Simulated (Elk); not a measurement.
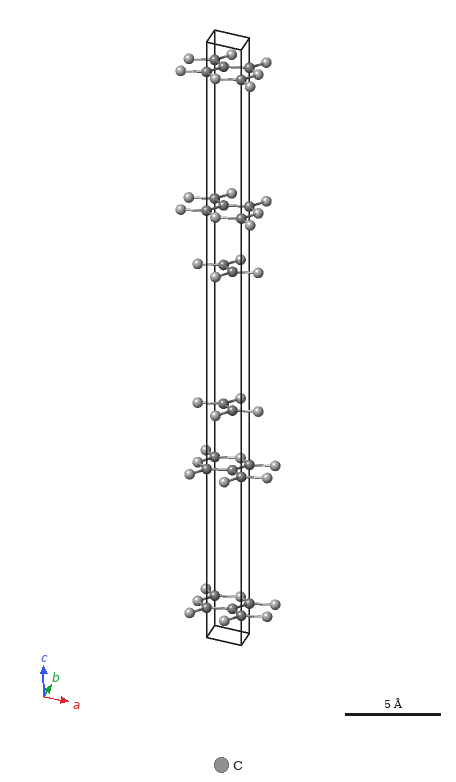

Fig. 1: The structure (ball-and-stick view of the cell 3 times as large as that of the calculation, set on its symmetry axes, seen slightly off an axis; neighbours outside the cell are drawn fainter).

Single-point calculation of C

- system: C (4 atoms in the cell)
- method: DFT, PBE, all-electron APW+lo, Dirac cores, scalar-relativistic bands (Elk 11.2.3 (patched build))

The structure derives from an entry of the Crystallography Open Database. Its volume is 0.94 times that of the source entry. The run did not end well. It belongs to a series of runs on one base structure; here: volume scaled by 0.94.

### INFO.OUT (set-up, first and last loops)
```
┌─────────────────────────┐
│ Elk code version 11.2.3 │
└─────────────────────────┘

All units are atomic (Hartree, Bohr, etc.)

┌─────────────────────────────────────────────────┐
│ Ground-state run starting from atomic densities │
└─────────────────────────────────────────────────┘

Lattice vectors :
   2.276912838       1.314576240       20.64031649
  -2.276912838       1.314576240       20.64031649
   0.000000000      -2.629152480       20.64031649

Reciprocal lattice vectors :
   1.379759735      0.7966046544      0.1014710750
  -1.379759735      0.7966046544      0.1014710750
  0.4395589018E-17  -1.593209309      0.1014710750

Unit cell volume      :    370.6805398
Brillouin zone volume :   0.6691751705

Muffin-tin inner radius fraction :   0.1000000000E-01

Nuclei treated as point charges

Species : 1 (C)
 parameters loaded from : C.in
 name : carbon
 nuclear charge    :   -6.000000000
 electronic charge :    6.000000000
 atomic mass :    21894.16674
 muffin-tin radius :    1.210000000
 number of radial points in muffin-tin :    597
 inner part over the whole radius :   0.9089511881E-02
 number on inner part of muffin-tin    :    409
 approximate nuclear radius :   0.4747601631E-04
 number of mesh points to nuclear radius :    191
 atomic positions (lattice), magnetic fields (Cartesian) :
  1 :   0.05000000  0.05000000  0.05000000    0.00000000  0.00000000  0.00000000
  2 :  -0.05000000 -0.05000000 -0.05000000    0.00000000  0.00000000  0.00000000
  3 :   0.28300000  0.28300000  0.28300000    0.00000000  0.00000000  0.00000000
  4 :  -0.28300000 -0.28300000 -0.28300000    0.00000000  0.00000000  0.00000000

Total number of atoms per unit cell :    4
Total muffin-tin volume :    29.68278946
 ratio of muffin-tin to unit cell volume :   0.8007647089E-01

Spin treatment :
 spin-unpolarised

Number of Bravais lattice symmetries :   12
Number of crystal symmetries         :   12
Crystal has inversion symmetry
Real symmetric eigensolver will be used

k-point grid :     13    13    13
k-point offset :    0.000000000       0.000000000       0.000000000
k-point set is reduced with full crystal symmetry group
Total number of k-points :      231

Muffin-tin radius times maximum |G+k| :    8.000000000
 using average radius
Maximum |G+k| for APW functions       :    6.611570248
Maximum (1/2)|G+k|²                   :    21.85643057
Maximum |G| for potential and density :    16.00000000
Constant for pseudocharge density :    5
 order of it for each species :   12
 order of it for pair densities of each species (exact exchange by exxq0 0: 13) :   12
Radial integration step length :    4

G-vector grid sizes :    108   108   108
Number of G-vectors :    25737

Maximum angular momentum used for
 APW functions            :   10
 outer part of muffin-tin :    7
 inner part of muffin-tin :    3

Total nuclear charge    :   -24.00000000
Total core charge       :    8.000000000
Total valence charge    :    16.00000000
Total excess charge     :    0.000000000
Total electronic charge :    24.00000000

Effective Wigner radius, rₛ :    1.544898596

Number of empty states         :     32
Total number of valence states :     41
Total number of core states    :      8

Third-order local-orbitals added for an l without core states : T
Total number of local-orbitals :     32

Exchange-correlation functional :     20     0     0
 Perdew-Burke-Ernzerhof, Phys. Rev. Lett. 77, 3865 (1996)
 gradient requirement :    1
 generalised gradient approximation (GGA)

Smearing type :    3
 Fermi-Dirac
Smearing width :   0.1000000000E-02
Effective electronic temperature (K) :    315.7750248

Mixing type :    3
 Broyden mixing, J. Phys. A: Math. Gen. 17, L317 (1984)

Kohn-Sham potential initialised from atomic data

┌──────────────────────────────┐
│ Self-consistent loop started │
└──────────────────────────────┘

┌─────────────────┐
│ Loop number : 1 │
└─────────────────┘

Energies :
 Fermi                       :    -0.41350491007462E-01
 sum of occupied eigenvalues :     -86.069621075062
 electron kinetic            :      152.13343192942
 core electron kinetic       :      127.65005660958
 Coulomb                     :     -284.29105083872
 Coulomb potential           :     -204.58804156273
 nuclear-nuclear             :      36.829032675363
 electron-nuclear            :     -438.14911384397
 Hartree                     :      117.02903032989
 Madelung                    :     -181.99703005736
 xc potential                :     -33.615011441753
 exchange                    :     -21.123988327637
 correlation                 :    -0.84549307462979
 electron entropic           :    -0.21588863163411E-11
 total energy                :     -154.12710031157

Density of states at Fermi energy :   0.1008996362E-06
 (states/Hartree/unit cell)

Estimated indirect band gap :   0.4634158971E-01
 from k-point 43 to k-point 160
Estimated direct band gap   :   0.4634334344E-01
 at k-point 161

Charges :
 core                        :    8.000000000
 valence                     :    16.00000000
 interstitial                :    8.705357872
 muffin-tins (core leakage)
  species : 1 (C)
   atom 1                    :    3.820693936     (  0.5982887241E-03)
   atom 2                    :    3.820693936     (  0.5982887241E-03)
   atom 3                    :    3.826627128     (  0.5982862696E-03)
   atom 4                    :    3.826627128     (  0.5982862696E-03)
 total in muffin-tins        :    15.29464213
 total calculated charge     :    23.99756983
 total charge                :    24.00000000
 error                       :   0.2430172506E-02

┌─────────────────┐
│ Loop number : 2 │
└─────────────────┘

Energies :
 Fermi                       :    -0.39564566457727E-01
 sum of occupied eigenvalues :     -86.006656270725
 electron kinetic            :      150.43458099271
 core electron kinetic       :      126.69727482749
 Coulomb                     :     -284.27474094087
 Coulomb potential           :     -204.60108737885
 nuclear-nuclear             :      36.829032675363
 electron-nuclear            :     -438.10343329340
 Hartree                     :      116.99965967717
 Madelung                    :     -181.97419725144
 xc potential                :     -31.840149884584
 exchange                    :     -21.120979956434
 correlation                 :    -0.84554542210733
 electron entropic           :    -0.21592468642540E-11
 total energy                :     -155.80668532671

Density of states at Fermi energy :   0.1009152984E-06
 (states/Hartree/unit cell)

Estimated indirect band gap :   0.4632160792E-01
 from k-point 43 to k-point 160
Estimated direct band gap   :   0.4632339259E-01
 at k-point 161

Charges :
 core                        :    8.000000000
 valence                     :    16.00000000
 interstitial                :    8.710326969
 muffin-tins (core leakage)
  species : 1 (C)
   atom 1                    :    3.819515443     (  0.5984658840E-03)
   atom 2                    :    3.819515443     (  0.5984658840E-03)
   atom 3                    :    3.825321073     (  0.5984692135E-03)
   atom 4                    :    3.825321073     (  0.5984692135E-03)
 total in muffin-tins        :    15.28967303
 total calculated charge     :    23.99756932
 total charge                :    24.00000000
 error                       :   0.2430678554E-02

RMS change in Kohn-Sham potential (target) :    1.356209197     (  0.1000000000E-05)
Absolute change in total energy (target)   :    1.679585015     (  0.1000000000E-04)

[... loops left out ...]

┌─────────────────┐
│ Loop number : 6 │
└─────────────────┘

Energies :
 Fermi                       :     0.95276057022689E-01
 sum of occupied eigenvalues :     -81.324399182691
 electron kinetic            :      152.35071692697
 core electron kinetic       :      127.56218878149
 Coulomb                     :     -283.04721316353
 Coulomb potential           :     -205.76786113241
 nuclear-nuclear             :      36.829032675363
 electron-nuclear            :     -434.48060438416
 Hartree                     :      114.60435854527
 Madelung                    :     -180.16328259732
 xc potential                :     -27.907254977245
 exchange                    :     -20.884462986111
 correlation                 :    -0.84986810446401
 electron entropic           :    -0.22959020663176E-11
 total energy                :     -152.43082732714

Density of states at Fermi energy :   0.1070107515E-06
 (states/Hartree/unit cell)

Estimated indirect band gap :   0.4409148470E-01
 from k-point 43 to k-point 160
Estimated direct band gap   :   0.4409772770E-01
 at k-point 43

Charges :
 core                        :    8.000000000
 valence                     :    16.00000000
 interstitial                :    9.103845673
 muffin-tins (core leakage)
  species : 1 (C)
   atom 1                    :    3.723496779     (  0.6061387887E-03)
   atom 2                    :    3.723496779     (  0.6061387887E-03)
   atom 3                    :    3.724580385     (  0.6062207420E-03)
   atom 4                    :    3.724580385     (  0.6062207420E-03)
 total in muffin-tins        :    14.89615433
 total calculated charge     :    23.99755438
 total charge                :    24.00000000
 error                       :   0.2445616045E-02

RMS change in Kohn-Sham potential (target) :   0.2403505276E-01 (  0.1000000000E-05)
Absolute change in total energy (target)   :   0.4127783235     (  0.1000000000E-04)

┌─────────────────┐
│ Loop number : 7 │
└─────────────────┘
```

### File EVALCORE.OUT
```
Species :    1 (C), atom :    1
 n =  1, l =  0, k =  1 :   -9.666392189

Species :    1 (C), atom :    2
 n =  1, l =  0, k =  1 :   -9.666392189

Species :    1 (C), atom :    3
 n =  1, l =  0, k =  1 :   -9.665577210

Species :    1 (C), atom :    4
 n =  1, l =  0, k =  1 :   -9.665577210
```

### File LINENGY.OUT
```
Species : 1 (C), atom : 1
 APW functions :
  l = 0, energy derivative = 0 :   0.1500000000
  l = 1, energy derivative = 0 :   0.1500000000
  l = 2, energy derivative = 0 :   0.1500000000
  l = 3, energy derivative = 0 :   0.1500000000
  l = 4, energy derivative = 0 :   0.1500000000
  l = 5, energy derivative = 0 :   0.1500000000
  l = 6, energy derivative = 0 :   0.1500000000
  l = 7, energy derivative = 0 :   0.1500000000
  l = 8, energy derivative = 0 :   0.1500000000
  l = 9, energy derivative = 0 :   0.1500000000
  l = 10, energy derivative = 0 :   0.1500000000
 local-orbital functions :
  l.o. = 1, l = 0, energy derivative = 0 :   0.1500000000
  l.o. = 1, l = 0, energy derivative = 1 :   0.1500000000
  l.o. = 2, l = 1, energy derivative = 0 :   0.1500000000
  l.o. = 2, l = 1, energy derivative = 1 :   0.1500000000
  l.o. = 3, l = 0, energy derivative = 0 :   0.1500000000
  l.o. = 3, l = 0, energy derivative = 0 :  -0.5012000000
  l.o. = 4, l = 1, energy derivative = 0 :   0.1500000000
  l.o. = 4, l = 1, energy derivative = 1 :   0.1500000000
  l.o. = 4, l = 1, energy derivative = 2 :   0.1500000000

Species : 1 (C), atom : 2
 APW functions :
  l = 0, energy derivative = 0 :   0.1500000000
  l = 1, energy derivative = 0 :   0.1500000000
  l = 2, energy derivative = 0 :   0.1500000000
  l = 3, energy derivative = 0 :   0.1500000000
  l = 4, energy derivative = 0 :   0.1500000000
  l = 5, energy derivative = 0 :   0.1500000000
  l = 6, energy derivative = 0 :   0.1500000000
  l = 7, energy derivative = 0 :   0.1500000000
  l = 8, energy derivative = 0 :   0.1500000000
  l = 9, energy derivative = 0 :   0.1500000000
  l = 10, energy derivative = 0 :   0.1500000000
 local-orbital functions :
  l.o. = 1, l = 0, energy derivative = 0 :   0.1500000000
  l.o. = 1, l = 0, energy derivative = 1 :   0.1500000000
  l.o. = 2, l = 1, energy derivative = 0 :   0.1500000000
  l.o. = 2, l = 1, energy derivative = 1 :   0.1500000000
  l.o. = 3, l = 0, energy derivative = 0 :   0.1500000000
  l.o. = 3, l = 0, energy derivative = 0 :  -0.5012000000
  l.o. = 4, l = 1, energy derivative = 0 :   0.1500000000
  l.o. = 4, l = 1, energy derivative = 1 :   0.1500000000
  l.o. = 4, l = 1, energy derivative = 2 :   0.1500000000

Species : 1 (C), atom : 3
 APW functions :
  l = 0, energy derivative = 0 :   0.1500000000
  l = 1, energy derivative = 0 :   0.1500000000
  l = 2, energy derivative = 0 :   0.1500000000
  l = 3, energy derivative = 0 :   0.1500000000
  l = 4, energy derivative = 0 :   0.1500000000
  l = 5, energy derivative = 0 :   0.1500000000
  l = 6, energy derivative = 0 :   0.1500000000
  l = 7, energy derivative = 0 :   0.1500000000
  l = 8, energy derivative = 0 :   0.1500000000
  l = 9, energy derivative = 0 :   0.1500000000
  l = 10, energy derivative = 0 :   0.1500000000
 local-orbital functions :
  l.o. = 1, l = 0, energy derivative = 0 :   0.1500000000
  l.o. = 1, l = 0, energy derivative = 1 :   0.1500000000
  l.o. = 2, l = 1, energy derivative = 0 :   0.1500000000
  l.o. = 2, l = 1, energy derivative = 1 :   0.1500000000
  l.o. = 3, l = 0, energy derivative = 0 :   0.1500000000
  l.o. = 3, l = 0, energy derivative = 0 :  -0.5012000000
  l.o. = 4, l = 1, energy derivative = 0 :   0.1500000000
  l.o. = 4, l = 1, energy derivative = 1 :   0.1500000000
  l.o. = 4, l = 1, energy derivative = 2 :   0.1500000000

Species : 1 (C), atom : 4
 APW functions :
  l = 0, energy derivative = 0 :   0.1500000000
  l = 1, energy derivative = 0 :   0.1500000000
  l = 2, energy derivative = 0 :   0.1500000000
  l = 3, energy derivative = 0 :   0.1500000000
  l = 4, energy derivative = 0 :   0.1500000000
  l = 5, energy derivative = 0 :   0.1500000000
  l = 6, energy derivative = 0 :   0.1500000000
  l = 7, energy derivative = 0 :   0.1500000000
  l = 8, energy derivative = 0 :   0.1500000000
  l = 9, energy derivative = 0 :   0.1500000000
  l = 10, energy derivative = 0 :   0.1500000000
 local-orbital functions :
  l.o. = 1, l = 0, energy derivative = 0 :   0.1500000000
  l.o. = 1, l = 0, energy derivative = 1 :   0.1500000000
  l.o. = 2, l = 1, energy derivative = 0 :   0.1500000000
  l.o. = 2, l = 1, energy derivative = 1 :   0.1500000000
  l.o. = 3, l = 0, energy derivative = 0 :   0.1500000000
  l.o. = 3, l = 0, energy derivative = 0 :  -0.5012000000
  l.o. = 4, l = 1, energy derivative = 0 :   0.1500000000
  l.o. = 4, l = 1, energy derivative = 1 :   0.1500000000
  l.o. = 4, l = 1, energy derivative = 2 :   0.1500000000
```

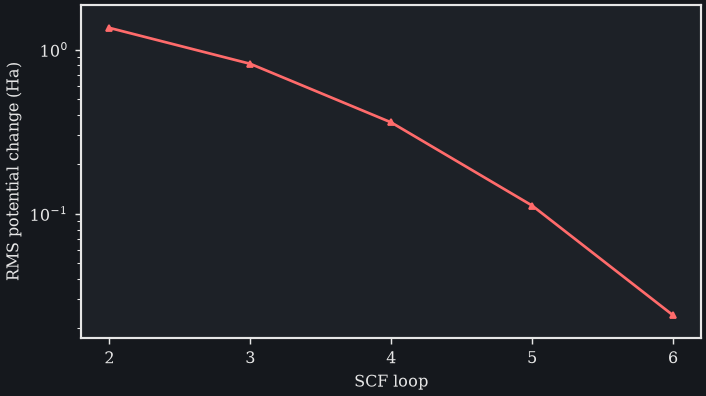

Fig. 2: Convergence of the self-consistent field: RMS potential change against the SCF loop. The run ended after 6 loops.

The run was set up as follows.

### The input (elk.in)
```
tasks
  0
  110
  115
  21

xctype
  20

rgkmax
  8.0

gmaxvr
  16.0

lmaxapw
  10

lmaxo
  7

lmaxi
  3

nrmtscf
  2.0

nempty
  8

epspot
  1e-06

epsengy
  1e-05

maxscl
  120

hmaxvr
  6.0

lradstp
  4

swidth
  0.001

tforce
  .true.

sppath
  './'

avec
  2.27691283773 1.31457623969 20.64031648971
  -2.27691283773 1.31457623969 20.64031648971
  0.00000000000 -2.62915247957 20.64031648971

atoms
  1
  'C.in'
  4
  0.050000000000 0.050000000000 0.050000000000   0.000 0.000 0.000
  0.950000000000 0.950000000000 0.950000000000   0.000 0.000 0.000
  0.283000000000 0.283000000000 0.283000000000   0.000 0.000 0.000
  0.717000000000 0.717000000000 0.717000000000   0.000 0.000 0.000

ngridk
  13 13 13

plot1d
  9 40
  0.0000000000 0.0000000000 0.0000000000
  0.5000000000 0.5000000000 0.5000000000
  0.8306290786 0.1693709214 0.5000000000
  0.5000000000 -0.1693709214 0.1693709214
  0.5000000000 -0.0000000000 -0.0000000000
  0.0000000000 0.0000000000 0.0000000000
  0.3346854607 -0.3346854607 -0.0000000000
  0.6653145393 -0.0000000000 0.3346854607
  0.5000000000 0.0000000000 0.5000000000
```

Launched with:
```bash
OMP_NUM_THREADS=1 elk
```

### What the run reported

| quantity | value |
| --- | --- |
| outcome | stopped at the time limit |
| space group (tolerance 0.01 Å) | R-3m (166) |
| hardware | 1 thread of Arm Neoverse N1, 54 GiB of memory available, shared host |
| wall time | 1.8 h |
| peak memory | 0.86 GiB |

### What went wrong

The run was cut off by its time limit, so the output is incomplete.
